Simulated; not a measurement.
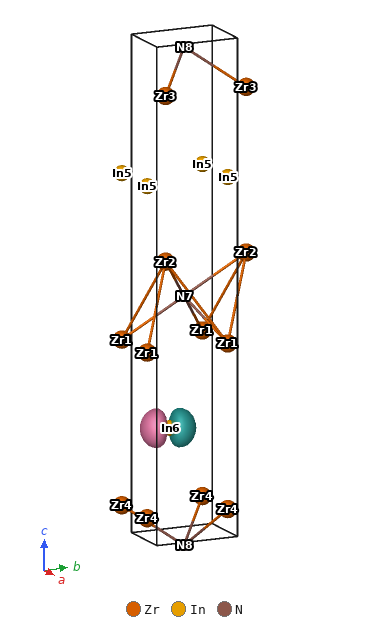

Zr₂InN: one atom of the 8-atom cell (and its periodic copies) was moved a little. Density after less density before, teal at +0.8 and pink at −0.8 e/Å³, seen slightly off an axis; cell a = 3.29 Å, b = 3.29 Å, c = 14.93 Å, α = 90.00°, β = 90.00°, γ = 120.00°. The lobes lie largely inside the PAW sphere, where the density is a smoothed one.

Space group P6_3/mmc; the calculation finds a residual pressure of about −4 GPa at this fixed cell. The cell comes from a database of computed structures, not from a measurement.

These are results of an electronic-structure code, DFT PBEsol, scalar-relativistic, plane waves, PAW, not measurements.

> Find the displaced atom and its direction.

In6 moved towards the teal lobe, to the right in the picture. In the run the shift was 0.15 Å along [1 2 0] in the axes of the cell drawn.

> How much does the computed force on the atom change?

The force on it changes by 0.32 eV/Å along the move, against it: a stiffness of about 2.2 eV/Å² for this sublattice shift.

Time and hardware: of two timed runs behind this (inputs of 8 atoms), the shorter took 22 s of wall time and the longer 33 s, on 2 threads of Arm Neoverse V2. The hosts were shared, so the times are rough. The program was a development build.
